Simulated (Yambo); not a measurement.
System: ScF$_{3}$, space group Pm-3m (No. 221), 4 atoms in the cell; cubic a = 4.012 Å. Starting point: LDA, PseudoDojo 0.4.1 SR LDA standard, no spin polarisation, no spin-orbit coupling, 4×4×4 k mesh, 1143 eV cutoff, fixed occupations (Yambo 5.3.0). Many-body step: G0W0 with frequency dependence of W plasmon pole, bands in the response 136, bands in the self-energy 136, cutoff of the response matrix 12 Ry and cutoff of exchange and Vxc 84 Ry.

In LDA the smallest gap over these k points is 6.24 eV, with direct gaps of 6.79 eV at Γ and 7.88 eV at R.

What does G0W0 give?

Answer. Over the k points that were corrected, the smallest gap goes from 6.24 eV in LDA (R to Γ) to 11.28 eV in G0W0 (R to Γ), a change of +5.04 eV (+81 %). Counted from the valence top, the lowest empty level moves by +5.04 eV at Γ and +5.20 eV at R: a spread of 0.16 eV on a mean of 5.12 eV, so one scissor shift describes this level well. Only one empty level a point was corrected, so a higher one could drop under them. The quasiparticle weight (renormalisation factor) lies between 0.80 and 0.84 for the top filled and first empty levels.

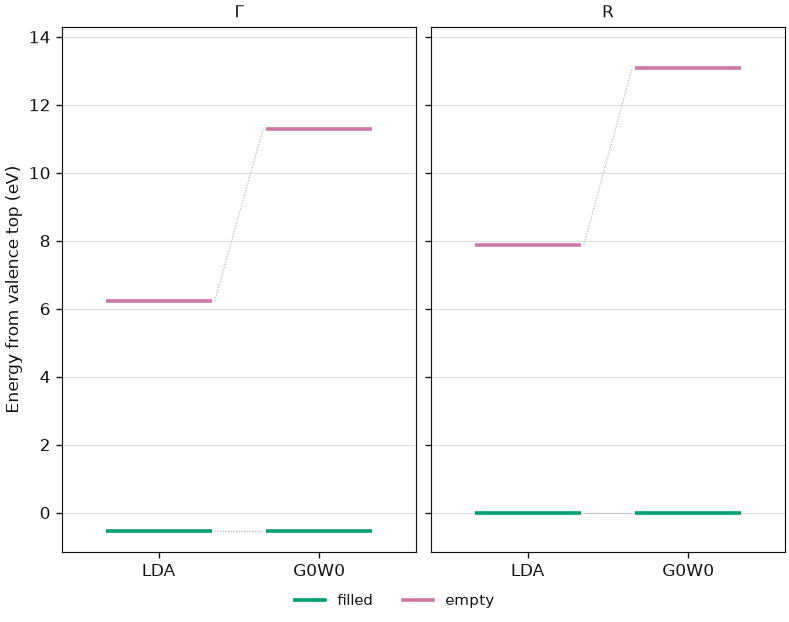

Levels at Γ and R in LDA and in G0W0, each set counted from its own valence top. Only the states that were corrected are drawn, so degenerate partners can be missing.

```csv
k point,LDA direct gap (eV),G0W0 direct gap (eV)
Γ,6.79,11.84
R,7.88,13.08
```

Bands, cutoffs and mesh are finite, so these values aren't at the basis limit.

Cost: the Yambo run behind this (4 atoms in its input) took 12 min of wall time on one thread of AMD EPYC 7R43 (Zen 3). The host was shared with other jobs. The ground-state run before it isn't counted.
